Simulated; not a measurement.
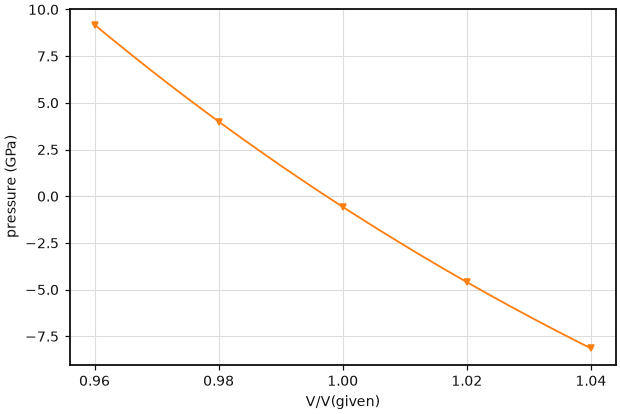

The figure shows the pressure against V/V(given) for CuPt, space group R-3m (No. 166).

Starting cell:
```cif
data_structure
_symmetry_space_group_name_H-M 'P 1'
_symmetry_Int_Tables_number 1
_cell_length_a 4.5266
_cell_length_b 4.5266
_cell_length_c 4.5266
_cell_angle_alpha 35.030
_cell_angle_beta 35.030
_cell_angle_gamma 35.030
_cell_volume 27.29
loop_
_atom_site_label
_atom_site_type_symbol
_atom_site_fract_x
_atom_site_fract_y
_atom_site_fract_z
_atom_site_occupancy
Cu1 Cu 0.00000 0.00000 0.00000 1
Pt1 Pt 0.50000 0.50000 0.50000 1
```

How it was computed, with an electronic-structure code: periodic Kohn-Sham DFT of a crystal at fixed atoms, scaled to the stated factor times the given cell; pressure positive in compression. Level: r2SCAN.

method frozen-core PAW; relativity scalar; k mesh 17×17×17; occupations Fermi–Dirac; smearing width 0.08 eV; wave cutoff 500 eV; PAW set soft_2.

V(given) is 13.64 Å³/atom.

From this curve and the settings, what does the calculation give for the largest field gradient Vzz at the same points?

The largest field gradient Vzz rises from −2.690 1e21 V/m² at V/V(given) 0.96 to −2.360 1e21 V/m² at 1.04.

| V/V(given) | largest field gradient Vzz (1e21 V/m²) |
| --- | --- |
| 0.96 | −2.690 |
| 0.98 | −2.607 |
| 1.00 | −2.526 |
| 1.02 | −2.441 |
| 1.04 | −2.360 |

Keep in mind: PAW files made with PBE; field gradient without spin-orbit coupling on heavy atoms; no gap: field gradients move with the k mesh; no spin-orbit coupling on heavy atoms; the atomic fractions, and in a volume scan the shape, are frozen while scaling, which makes layered, chain and framework solids too stiff.

Time and hardware: 5 timed runs behind this (inputs of 2 atoms) needed 24 to 47 s of wall time each (median 25 s), on one thread of Intel Xeon Platinum 8488C (Sapphire Rapids). Launch command: `dft run input.yaml --threads 1 --pin off --max-ram 2048MiB --backend cpu --events-out ev --progress --plain --runs-dir out`. The hosts were shared, so the times are rough. The program was a development build.
